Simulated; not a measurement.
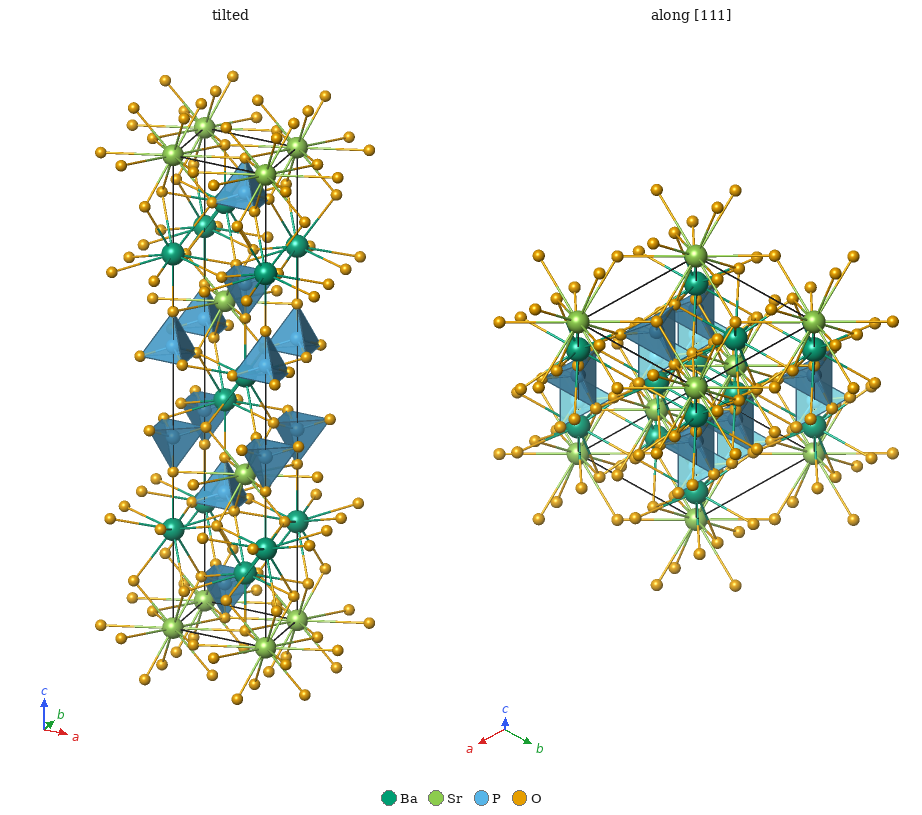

This polyhedral model is shown slightly off an axis and along [111]. The conventional unit cell is drawn as a box. A few atoms beyond the faces are included. Cell: a = 5.613 Å, b = 5.613 Å, c = 21.082 Å, α = 90.00°, β = 90.00°, γ = 120.00°.

It has the composition Ba2SrP2O8. Its lattice is rhombohedral (trigonal R), its space group R-3m (No. 166). One cell contains 6 Ba, 3 Sr, 6 P, 24 O, 39 atoms in all. The polyhedra are PO4 tetrahedra; they share no atoms with one another. Each Ba atom is coordinated by ten O at about 2.6 to 3.0 Å. Sr is surrounded by twelve O at about 2.7 to 3.2 Å. Each P has four O in a tetrahedral arrangement at about 1.5 Å. O takes two kinds of site: 18h with three Ba, one Sr and one P (about 2.9 to 3.0 Å to Ba, 2.7 Å to Sr, 1.6 Å to P); 6c with three Sr, one Ba and one P in a distorted trigonal bipyramidal arrangement (about 3.2 Å to Sr, 2.6 Å to Ba, 1.5 Å to P). With all bonds counted the structure is a three-dimensional framework. Leaving out the bonds to Ba and Sr, what remains is separate PO4 groups.

The model was built from a structure listed in the Materials Project. Earlier steps of the study may have refined or changed the cell and positions. It was the input of a calculation with the program.

At this level of theory the cell isn't at rest (stretched, at -8 GPa), so its distances can differ from those at equilibrium, the more so the softer the solid.
